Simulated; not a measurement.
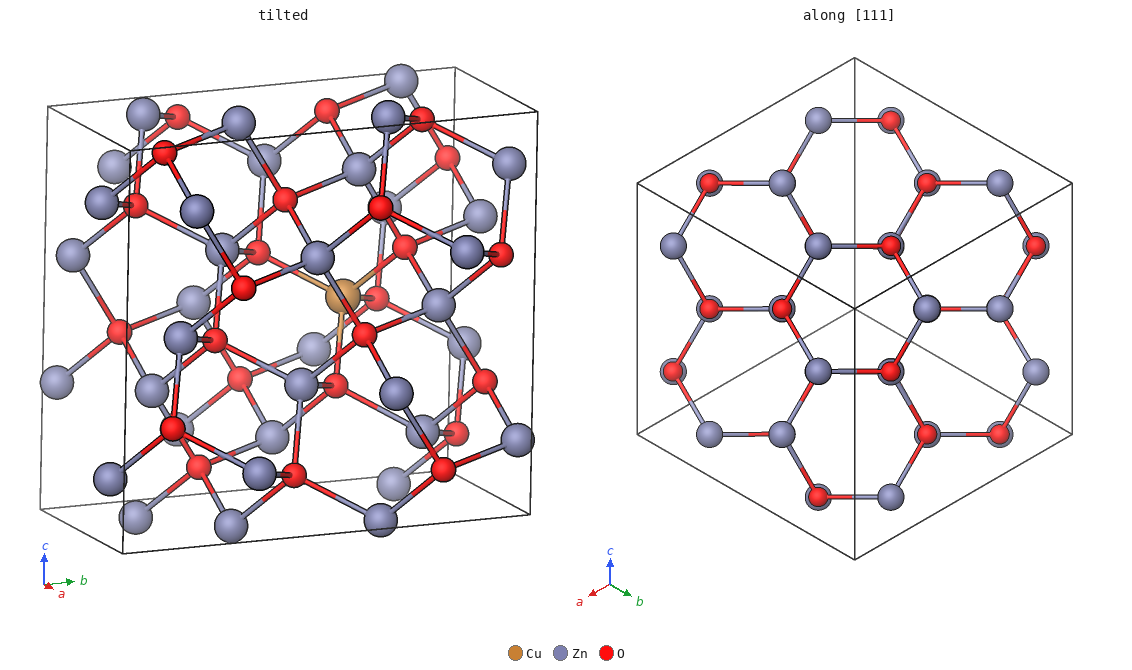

We look at a ball-and-stick model of the crystal slightly off an axis and along [111]. One simulation cell is framed, with atoms on its boundary repeated.

- The material is Zn23CuO24.
- It is rhombohedral (trigonal R), space group R3 (No. 146).
- Cell content 23 Zn, 1 Cu, 24 O; Z = 1.
- The Cu atoms are each bonded to four O in a tetrahedral arrangement. Zn bonds to four O in a tetrahedral arrangement.
- The coordination, counted out to bonding distance, is O 4.
- The bonds build a three-dimensional framework.

Its origin is a structure listed in the Materials Project, repeated into a supercell with a point defect put in. The atoms were relaxed in a fixed cell with DFT PBE, scalar-relativistic, plane waves, PAW.

Timing: a run of the PBE relaxation behind this (48 atoms in its input) took 1.7 min on 4 threads of Arm Neoverse V2, with a peak memory of 3.2 GiB. The host was shared, and the program was a development build.
